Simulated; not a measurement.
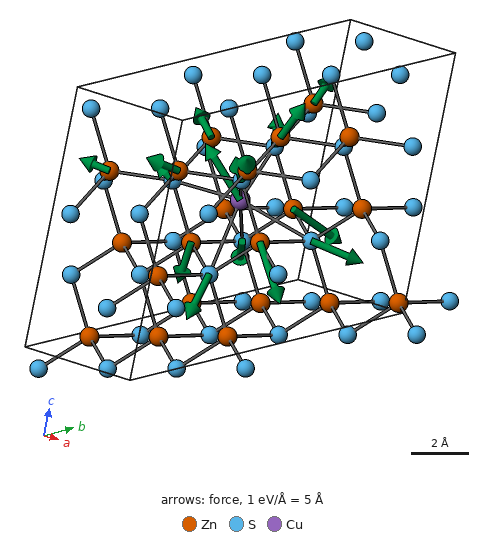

Starting geometry of a defect cell of composition Zn21CuS21 with the computed forces as green arrows. The picture is a ball-and-stick view of the cell of the calculation, reduced to other axes (origin shifted), seen slightly off an axis. Lengths and directions refer to the drawn axes.

Case: Cu interstitial, charge +0, atoms relaxed at the host's cell.

Computed with DFT PBE, scalar-relativistic, plane waves, PAW. (plane-wave cutoff 420 eV; k-point mesh 2 × 2 × 2; occupations gaussian; smearing width 0.01 eV; collinear spin; atoms relaxed in a fixed cell; force threshold 0.025 eV/Å; at most 45 steps)

### What follows when this structure is relaxed?

It isn't relaxed: the largest force vector, on Zn atoms, is 0.53 eV/Å. The final displacements follow the starting forces only in part (cosine between the two patterns 0.58). The atom that moves furthest is the Cu atom (0.40 Å roughly along [−1 −1 3]). Largest moves by element: Cu 0.40 Å, Zn 0.09 Å, S 0.08 Å. The cell doesn't change. Near-neighbour distances that change, for instance: Cu–S 2.929 → 3.321 Å, Cu–S 2.991 → 3.324 Å, Cu–Zn 2.492 → 2.691 Å, Cu–S 2.564 → 2.412 Å. Among the angles between lasting bonds that change: S–Cu–S 99.1° → 109.4°, S–Cu–S 101.1° → 109.6°, Zn–S–Cu 171.3° → 179.7°. The energy falls by 0.227 eV per cell of the calculation in 4 accepted moves (5 points after the start). The largest force component goes from 0.46 to 0.0086 eV/Å. 1 step only repeated the SCF at the same geometry. Cost: 11 min on 4 threads of Arm Neoverse V2, with other jobs on the host, peak memory 5 GiB.
